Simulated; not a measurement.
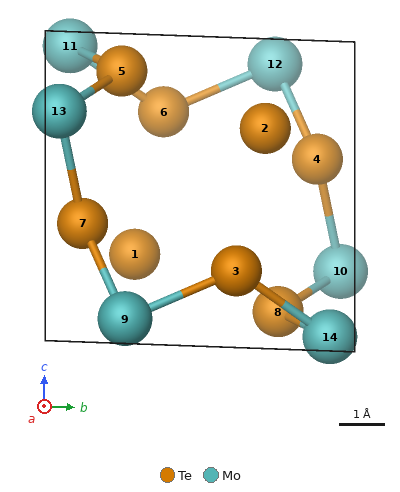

*The input geometry (ball-and-stick view of the cell of the calculation, along the a axis; atoms are numbered from 1 in the order of the input). An atom can appear more than once, as a periodic image.*

# Band-structure calculation of Mo₃Te₄ (part 1 of 2)

Mo₃Te₄ (R-3, 14 atoms in the cell), computed with DFT PBEsol, scalar-relativistic, plane waves, PAW, no spin polarisation.

The structure derives from an entry of the Crystallography Open Database. Figures and captions count atoms from 1; the log counts them from 0 in places.

**Output**
```
scf.n_extra_bands = 35 over 106 filled bands (N_el = 212.0): the run solves 141 bands
Engine: dft, x86_64-unknown-linux-gnu
Pseudopotentials: kind: paw
Pseudopotential: Te, paw, valence charge 16, recommended cutoff 420 eV (normal), Te.paw
Pseudopotential: Mo, paw, valence charge 14, recommended cutoff 420 eV (normal), Mo.paw
Functional definition: PBEsol
  exchange = pbesol_x
  correlation = pbesol_c
Crystal: 14 atoms, lattice volume = 345.841 Å³
Basis set: ecut = 420 eV, 6763 PW (Γ), exchange–correlation on 96×96×96 points (8 copies of the dense FFT grid, shifted against one another)
Bands: 141, of which v1, the nominal top of the filled ones, is band 106 counted from 1 (105 counted from 0)
Symmetry: 6 space group operations
Space group: R-3 (ITA 148), of the structure as read, at distance tolerance 7.0e-5 Å
k-points: 40 of 216
Non-local potential: Te, projectors of the file, l = 0: 2, l = 1: 2, l = 2: 2, l = 3: 2
Non-local potential: Mo, projectors of the file, l = 0: 3, l = 1: 2, l = 2: 2, l = 3: 1
PAW form: soft (Blöchl's): semilocal exchange-correlation on the pseudo side does not see the compensation charge
PAW frozen core: Te, regenerated for the run's functional, and the local potential with it (the file was generated under x = pbe(κ = 0.804, μ = 0.2195149727645171), c = pbe(β = 0.06672455060314922))
PAW frozen core: Mo, regenerated for the run's functional, and the local potential with it (the file was generated under x = pbe(κ = 0.804, μ = 0.2195149727645171), c = pbe(β = 0.06672455060314922))
PAW one-centre angular grid: Te, 590 points (default); XC on 64 Gauss nodes
PAW one-centre angular grid: Mo, 590 points (default); XC on 64 Gauss nodes
Initial density: superposition of atomic densities (neutral atoms: chi_scale 0, normalization atom), corrected by the library's trained network
Initial wavefunctions: pseudopotential atomic-orbital guess
Functional: x = pbesol(κ = 0.804, μ = 0.12345679012345678), c = pbesol(β = 0.046)
SCF iter   1: F=—  HF=-84600.518540 eV  |F-HF|=—  |Δ(HF+E_count)|=         —  Δρ=5.38e-3  dr2=7.04e-2  ethr=1.77e-3  ⟨swp⟩=5.7  Hψ=20986  notcnv=0  defer=252
preconditioner: auto → LDOS  [metal: Δε(μ)=0.016 eV  Ē_g=8.449 eV  σ=0.100 eV  W_gap=0.09  n_scr=86 (ndim 8)  ℏωp=18.3 eV  f_vac=0.045  D(μ)=6.96/eV (n_scr^D=32)  β→1.0]
SCF iter   2: F=—  HF=-84600.527428 eV  |F-HF|=—  |Δ(HF+E_count)|=   8.89e-3  Δρ=2.40e-3  dr2=3.94e-2  ethr=3.32e-5  ⟨swp⟩=2.0  Hψ=10704  notcnv=0  defer=645
SCF iter   3: F=—  HF=-84600.516205 eV  |F-HF|=—  |Δ(HF+E_count)|=   1.12e-2  Δρ=8.50e-4  dr2=7.13e-3  ethr=1.86e-5  ⟨swp⟩=2.0  Hψ=8586  notcnv=0  defer=645
SCF iter   4: F=—  HF=-84600.514793 eV  |F-HF|=—  |Δ(HF+E_count)|=   1.41e-3  Δρ=2.07e-4  dr2=2.04e-4  ethr=3.37e-6  ⟨swp⟩=2.0  Hψ=6687  notcnv=0  defer=645
SCF iter   5: F=—  HF=-84600.514763 eV  |F-HF|=—  |Δ(HF+E_count)|=   3.05e-5  Δρ=4.56e-5  dr2=1.04e-5  ethr=9.60e-8  ⟨swp⟩=2.0  Hψ=8585  notcnv=0  defer=645
SCF iter   6: F=—  HF=-84600.515102 eV  |F-HF|=—  |Δ(HF+E_count)|=   3.39e-4  Δρ=1.53e-5  dr2=7.67e-7  ethr=4.92e-9  ⟨swp⟩=3.0  Hψ=8744  notcnv=0  defer=639
SCF iter   7: F=-84600.515102 eV  HF=-84600.515102 eV  |F-HF|=1.34e-8  |Δ(HF+E_count)|=   4.16e-8  Δρ=3.33e-6  dr2=3.85e-8  ethr=4.72e-11  ⟨swp⟩=15.8  Hψ=44677  notcnv=0
SCF 1 converged in 7 iterations: F = -84600.515102 eV  dr2 = 3.85e-8
  greatest PAW one-centre occupation: 0.999 electrons in one spin orbital (limit 2), on the Mo atom at site 13 (counted from 0), in its partial waves of l = 0
```

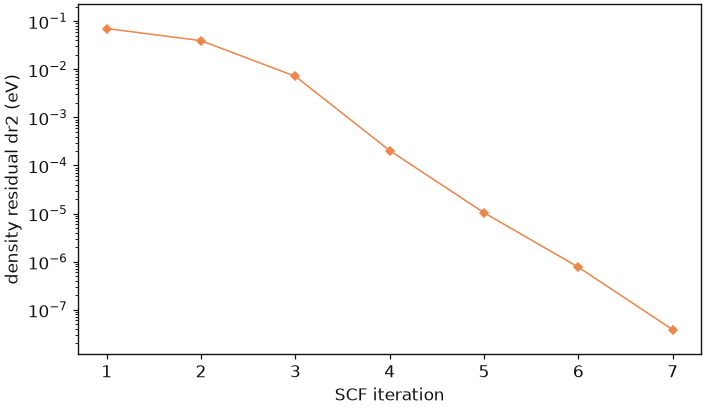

*Convergence of the self-consistent field: density residual dr2 against the SCF iteration.*

The residual falls at every step.

```
NSCF: frozen V_eff on 52 k-points
NSCF: frozen V_eff on 125 k-points
SCF converged after 7 iterations
Free energy (F): -84600.515102 eV
Harris-Foulkes:  -84600.515102 eV  (|F-HF|=1.34e-8)
Internal energy: -84600.479215 eV  (E = F + TS)
E sigma→0 (E₀):  -84600.497159 eV
Entropy (-TS):   -0.035887 eV (-2.563 meV/atom)
Fermi energy:    12.228454 eV
--- Per-component energies (eV) ---
  E_band       = -2652.022213
  E_kinetic    = 4111.176502
  E_local      = -19384.040379  (includes V_loc(G=0)·N_el)
  E_nonlocal   = -1586.199785
  E_hartree    = 10170.301910
  E_xc         = -2086.767575
  E_vxc        = -2211.567372  (∫ρ·V_xc dr)
  E_paw        = -55547.083232  (= ΣΔE_a)
  E_vpaw       = -3921.993029  (= ΣTr[D̂ρ^β])
  E_aug_tail   = -0.001179  (compensation charges beyond the density's cutoff)
  E_ewald      = -20282.119796
  E_core_change = 4.254318  (= ΣΔE_core)
  E_smearing   = -0.035887  (= −TS)
  E_closure    = 0.000000  (closes the sum)
  Σ components = -84600.515102   (vs F -84600.515102, Δ=0.00e0)
--- Forces (eV/Å), atoms counted from 1 ---
  atom   1  Te     0.00000000     0.00000000    -0.00036138
  atom   2  Te    -0.00000000    -0.00000000     0.00036138
  atom   3  Te    -0.00012993     0.00058875     0.00015465
  atom   4  Te    -0.00044491    -0.00040690     0.00015465
  atom   5  Te     0.00057484    -0.00018185     0.00015465
  atom   6  Te     0.00012993    -0.00058875    -0.00015465
  atom   7  Te     0.00044491     0.00040690    -0.00015465
  atom   8  Te    -0.00057484     0.00018185    -0.00015465
  atom   9  Mo     0.00011915    -0.00025926     0.00029620
  atom  10  Mo     0.00016495     0.00023281     0.00029620
  atom  11  Mo    -0.00028409     0.00002644     0.00029620
  atom  12  Mo    -0.00011915     0.00025926    -0.00029620
  atom  13  Mo    -0.00016495    -0.00023281    -0.00029620
  atom  14  Mo     0.00028409    -0.00002644    -0.00029620
  max |Σ_I F_I| component: 1.90e-18 eV/Å
--- Stress (GPa, compression-positive) ---
       -0.000221       0.000000       0.000000
       -0.000000      -0.000221      -0.000000
        0.000000      -0.000000       0.003283
  P = ⅓ Tr σ = 0.0009 GPa (0.009 kbar)
--- Band table (eV; the first three rows and the last of 40) ---
  k-point 0: bands = ["-48.3065", "-48.2021", "-48.1695", "-48.1695", "-48.1197", "-48.1197", "-24.3763", "-24.3763", "-24.3761", "-24.3724", "-24.3705", "-24.3705", "-24.3649", "-24.3624", "-24.3619", "-24.3619", "-24.3610", "-24.3610", "-24.3565", "-24.3519", "-24.3518", "-24.3518", "-24.3502", "-24.3502", "-24.3172", "-24.3172", "-24.3161", "-24.3149", "-24.3149", "-24.3140", "-24.3094", "-24.3090", "-24.3071", "-24.3071", "-24.3064", "-24.3064", "-24.2320", "-24.2320", "-24.2318", "-24.2318", "-24.2155", "-24.2155", "-24.2149", "-24.2149", "-24.2102", "-24.2097", "-22.8624", "-22.7221", "-22.6634", "-22.6566", "-22.6566", "-22.6468", "-22.6468", "-22.3199", "-22.3199", "-22.2514", "-22.0992", "-22.0992", "-22.0968", "-22.0777", "-21.9999", "-21.9999", "-21.9985", "-21.9985", "-0.3471", "1.0436", "1.0436", "1.2191", "1.3815", "1.3847", "1.3847", "1.7873", "6.9639", "6.9639", "7.1832", "7.6178", "7.6178", "7.7477", "8.1713", "8.2103", "8.2103", "8.2473", "8.6454", "8.6454", "8.9612", "9.2457", "9.2457", "9.5283", "9.7692", "9.7692", "10.2851", "10.4980", "10.5282", "10.5282", "10.7300", "10.7912", "10.7912", "10.8376", "10.8376", "11.2690", "11.3036", "11.3036", "11.5788", "12.0266", "12.0266", "12.1408", "12.9179", "12.9179", "13.8482", "13.8482", "13.9114", "13.9114", "14.0576", "14.4419", "14.7482", "14.9858", "14.9858", "15.1920", "15.1920", "15.2078", "15.6097", "15.6097", "15.6555", "15.8772", "15.8772", "16.5619", "16.8545", "17.6994", "17.6994", "18.1507", "18.1507", "18.1710", "18.2572", "18.8459", "18.9605", "19.7696", "19.7696", "19.7796", "19.7796", "19.8288", "20.6520"]
  k-point 1: bands = ["-48.3064", "-48.2022", "-48.1698", "-48.1695", "-48.1197", "-48.1195", "-24.3776", "-24.3766", "-24.3755", "-24.3718", "-24.3705", "-24.3703", "-24.3649", "-24.3624", "-24.3621", "-24.3619", "-24.3610", "-24.3609", "-24.3564", "-24.3526", "-24.3518", "-24.3516", "-24.3500", "-24.3492", "-24.3172", "-24.3171", "-24.3161", "-24.3152", "-24.3149", "-24.3139", "-24.3094", "-24.3089", "-24.3075", "-24.3073", "-24.3063", "-24.3062", "-24.2321", "-24.2320", "-24.2318", "-24.2317", "-24.2155", "-24.2155", "-24.2149", "-24.2149", "-24.2102", "-24.2097", "-22.8619", "-22.7227", "-22.6638", "-22.6595", "-22.6559", "-22.6470", "-22.6442", "-22.3200", "-22.3194", "-22.2516", "-22.1000", "-22.0994", "-22.0964", "-22.0770", "-22.0037", "-22.0004", "-21.9981", "-21.9948", "-0.2819", "0.9082", "1.0717", "1.1898", "1.3199", "1.4117", "1.4707", "1.7675", "6.9477", "7.0082", "7.3083", "7.5374", "7.6025", "7.7374", "7.9830", "8.1213", "8.2091", "8.4574", "8.7338", "8.7688", "9.0483", "9.2436", "9.2982", "9.5213", "9.6857", "9.8075", "10.1012", "10.4990", "10.5590", "10.6210", "10.6835", "10.7064", "10.8084", "10.8737", "10.9527", "11.1414", "11.3404", "11.3599", "11.5377", "12.0056", "12.0327", "12.1696", "12.7478", "12.8641", "13.7420", "13.8637", "13.9203", "14.0390", "14.1387", "14.4672", "14.7337", "14.8813", "15.0318", "15.0814", "15.1277", "15.1802", "15.4493", "15.6102", "15.6586", "15.8782", "15.9482", "16.5213", "16.9412", "17.3489", "17.6239", "18.2595", "18.3001", "18.3826", "18.6534", "18.9477", "19.1381", "19.2012", "19.5859", "19.7574", "19.9164", "20.3938", "20.5085"]
  k-point 2: bands = ["-48.3061", "-48.2024", "-48.1702", "-48.1695", "-48.1197", "-48.1191", "-24.3788", "-24.3773", "-24.3753", "-24.3712", "-24.3704", "-24.3697", "-24.3649", "-24.3633", "-24.3620", "-24.3618", "-24.3612", "-24.3609", "-24.3561", "-24.3535", "-24.3517", "-24.3514", "-24.3494", "-24.3479", "-24.3173", "-24.3170", "-24.3162", "-24.3156", "-24.3148", "-24.3140", "-24.3091", "-24.3087", "-24.3081", "-24.3077", "-24.3060", "-24.3059", "-24.2322", "-24.2320", "-24.2318", "-24.2315", "-24.2156", "-24.2155", "-24.2150", "-24.2149", "-24.2101", "-24.2097", "-22.8608", "-22.7238", "-22.6645", "-22.6629", "-22.6540", "-22.6474", "-22.6416", "-22.3201", "-22.3183", "-22.2521", "-22.1010", "-22.1001", "-22.0961", "-22.0757", "-22.0070", "-22.0012", "-21.9976", "-21.9916", "-0.0974", "0.5890", "1.1431", "1.2232", "1.2845", "1.3831", "1.5266", "1.7283", "6.9583", "7.0493", "7.3252", "7.4049", "7.6678", "7.8500", "7.9402", "8.0868", "8.2823", "8.6068", "8.6390", "8.9227", "9.1829", "9.2263", "9.3721", "9.6057", "9.6936", "9.8487", "10.0864", "10.2867", "10.4686", "10.5776", "10.5998", "10.6951", "10.8047", "10.9412", "10.9979", "11.1980", "11.2876", "11.4313", "11.5228", "11.9543", "12.0238", "12.1769", "12.5670", "12.7025", "13.7029", "13.7914", "13.9984", "14.1787", "14.2895", "14.5104", "14.6895", "14.7869", "14.8214", "14.9617", "15.0952", "15.1974", "15.3205", "15.5177", "15.6232", "15.8338", "15.9691", "16.6604", "17.0868", "17.2018", "17.7552", "18.1749", "18.2478", "18.3300", "18.8033", "19.0684", "19.2023", "19.3687", "19.7427", "19.8058", "19.9050", "20.1340", "20.2087"]
```

Timing: the PBEsol single point behind this (14 atoms in its input) took 74 s on 8 threads of Intel Xeon Platinum 8259CL (Skylake/Cascade Lake), with a peak memory of 4.4 GiB. Command: `dft run input.yaml --threads 8 --pin off --max-ram 22528MiB --backend cpu --events-out ev --progress --plain --runs-dir out`. The host was shared, so the time is rough. The program was a development build.
